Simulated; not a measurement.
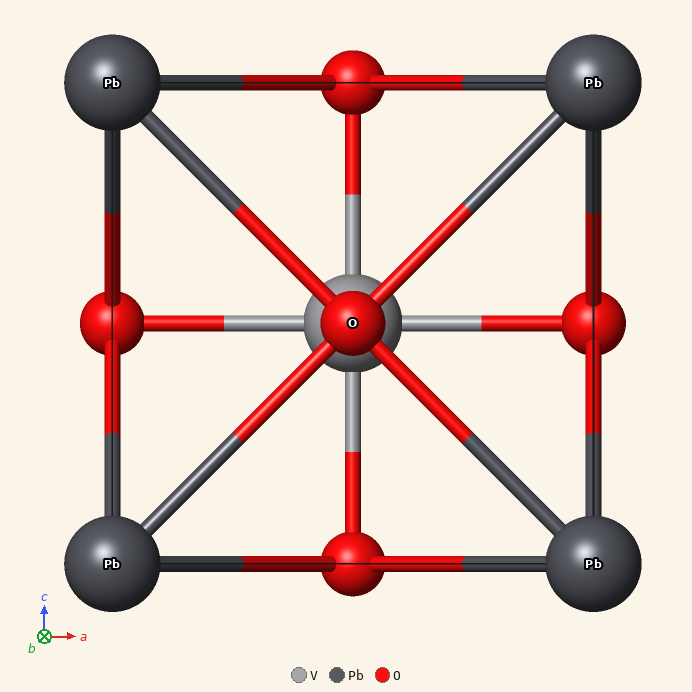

Crystal structure, ball-and-stick style, seen along the b axis. One conventional unit cell is framed, with atoms on its boundary repeated.

Lattice: a = 3.933 Å, b = 3.933 Å, c = 3.933 Å, α = 90.00°, β = 90.00°, γ = 90.00°.

The composition is VPbO₃.

Describe the environment of the V atoms.

Six O in an octahedral arrangement at about 2.0 Å.

Describe the bonded network.

The bonds build a three-dimensional framework.

Provenance: a structure listed in the Materials Project. Earlier steps of the study may have refined or changed the cell and positions. It went into a calculation with the program.

At this level of theory the cell isn't at rest (stretched, at -5 GPa), so its distances can differ from those at equilibrium, the more so the softer the solid.

Cost: the PBE single point behind this (5 atoms in its input) took 4.3 s (wall time) on one thread (processor not recorded). The program was a development build.
